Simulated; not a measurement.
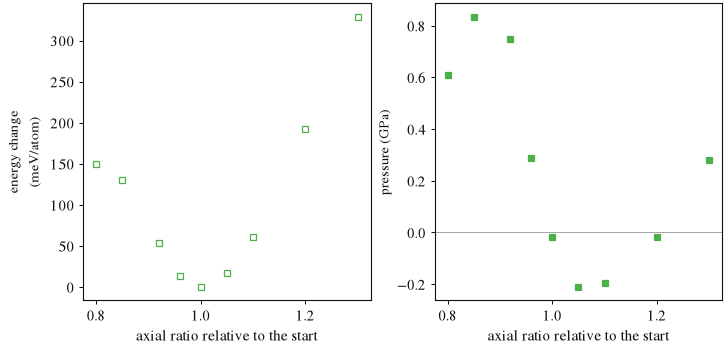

**Figure.** Energy change and pressure against relative axial ratio for Ti, space group P6/mmm (No. 191).

The energy change is 150 meV/atom at relative axial ratio 0.80 and 329 meV/atom at 1.30; the lowest computed point is at relative axial ratio 1.00 (0 meV/atom), and no other minimum shows. The pressure goes from 0.610 GPa at relative axial ratio 0.80 to 0.280 GPa at 1.30, not monotonically, with a high of 0.834 GPa at 0.85 and a low of −0.211 GPa at 1.05, and changes sign near 1.00 and 1.21.

Computed with an electronic-structure code: deformation of a crystal at fixed volume, lengths along the axis scaled against those across it, fractional coordinates fixed, by plane-wave density functional theory with PAW datasets, free energies less that of the undisturbed cell, pressure positive in compression; scalar-relativistic. Level: r2SCAN, no spin polarisation.

- wave cutoff: 500 eV
- k mesh: 12×12×18
- occupations: Gaussian
- smearing width: 0.15 eV
- k shift: (0, 0, 0) (mesh steps)
- start: relaxed
- path: axial
- axis direction: (0, 0, 1) (Cartesian unit vector)

The given structure:
```xyz
3
Lattice="4.5680 0.0000 0.0000 -2.2840 3.9560 0.0000 0.0000 0.0000 2.8246" Properties=species:S:1:pos:R:3 pbc="T T T"
Ti    0.0000    0.0000    0.0000
Ti    0.0000    2.6373    1.4123
Ti    2.2840    1.3187    1.4123
```

Limits of the calculation: the atomic fractions, and in a volume scan the shape, are frozen while scaling, which makes layered, chain and framework solids too stiff.

Timing: 9 of the runs behind this (r2SCAN single point; inputs of 3 atoms) needed 41 to 75 s of wall time each (median 53 s), on one thread of Intel Xeon at 2.5 GHz (Skylake/Cascade Lake). Launch command: `dft run input.yaml --threads 1 --pin off --max-ram 2560MiB --backend cpu --events-out ev --progress --plain --runs-dir out`. The hosts were shared, so the times are rough. The program was a development build.
